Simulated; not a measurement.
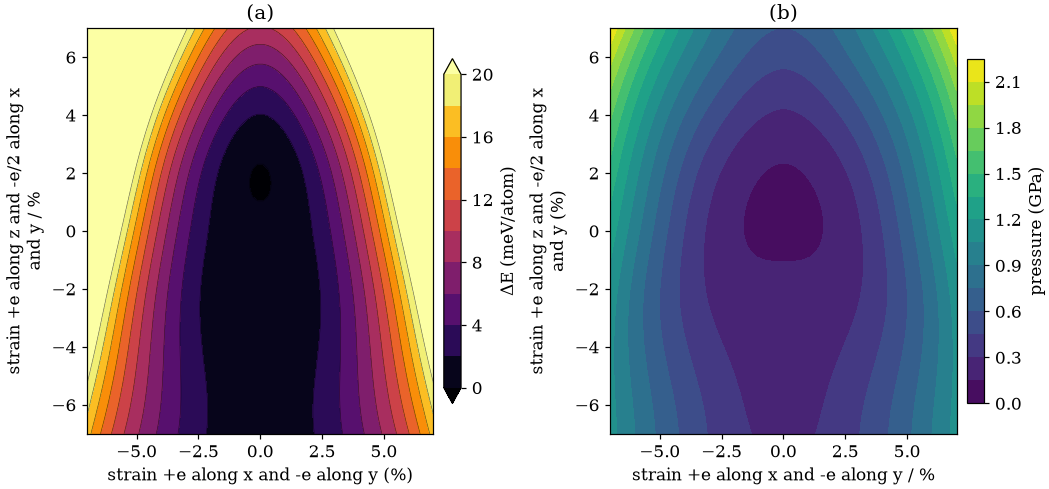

In (I4/mmm, No. 139; 1 atom in the cell). The energy is mapped over two homogeneous strains (x along [1 0 0], y along [0 1 0], z along [0 0 1] of the conventional cell). First axis: strain +e along x and -e along y. Second axis: strain +e along z and -e/2 along x and y. Nothing is relaxed (symmetry fixes all fractional coordinates). Grid: 7 × 7 points; 28 points were computed and 21 follow by symmetry. Points are written as (first, second). Energies are in meV/atom, from the lowest grid point. Level of theory: DFT LDA, scalar-relativistic, plane waves, PAW. Settings: cutoff 420 eV, k-mesh 20×20×20, gaussian smearing 0.15 eV, no spin polarisation.

Panel (a) is the energy; panel (b) is the computed pressure, in GPa.

In the figure: filled contours, one colour for all values above the top of the scale. Between grid points the surface is interpolated.

How does the pressure vary over the map, and what is it at the lowest grid point?

Answer. It runs from 0.12 GPa at (0.00 %, 0.00 %) to 2.23 GPa at (−7.00 %, 7.00 %). At the lowest grid point, (0.00 %, 2.33 %), it is 0.15 GPa.

The run behind this took 13 min (wall time) on one thread of Arm Neoverse N1. Command: `dft run input.yaml --threads 1 --pin off --max-ram 2048MiB --backend cpu --events-out ev --progress --plain --runs-dir out`. The host was shared, and the program was a development build.
